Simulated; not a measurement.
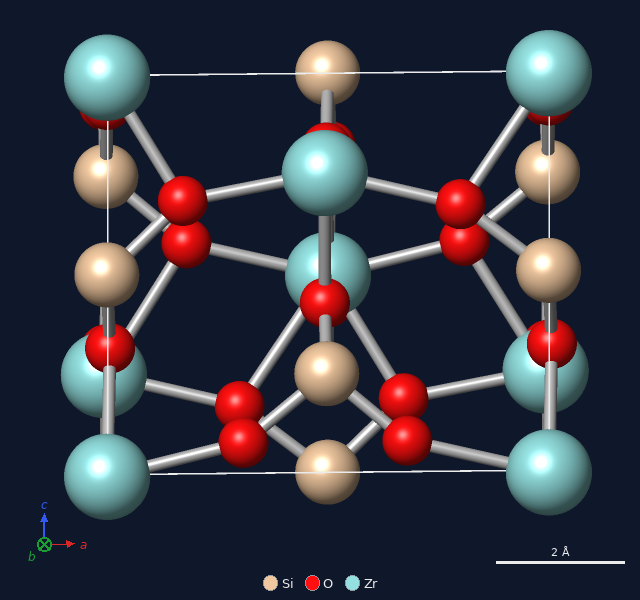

This ball-and-stick model is shown along the b axis. The lines enclose the drawn cell (a repeat of the simulation cell); boundary atoms appear with their images.

Lattice parameters: a = 6.913 Å, b = 6.874 Å, c = 6.246 Å, α = 90.85°, β = 89.43°, γ = 88.90°.

Contacts drawn as bonds: O–Si up to 2.05 Å, O–Zr up to 2.79 Å (cut-off distances).

The composition is ZrSiO₄.

**Describe the environment of the Zr atoms.**

Eight O at about 2.1 to 2.5 Å. Some metal-metal contacts may not be counted.

**What does the coordination shell of O look like?**

Two Zr and one Si (about 2.1 to 2.5 Å to Zr, 1.6 to 1.8 Å to Si).

**How far does the bonding extend?**

The bonds build a three-dimensional framework.

The starting point was a structure as deposited in the Crystallography Open Database. The cell was then strained or its atoms displaced on purpose. It was run through an electronic-structure code as a DFT input.

At this level of theory the cell isn't at rest (stretched, at -18 GPa and force components up to 2.3 eV/Å), so its distances can differ from those at equilibrium, the more so the softer the solid.

Time and hardware: the PBE single point behind this (12 atoms in its input) took 62 s (wall time) on 2 threads of Arm Neoverse V1, with a peak memory of 0.81 GiB. Command: `dft run input.yaml --threads 2 --pin off --max-ram 3584MiB --backend cpu --events-out ev --progress --plain --runs-dir out`. The host was shared, and the program was a development build.
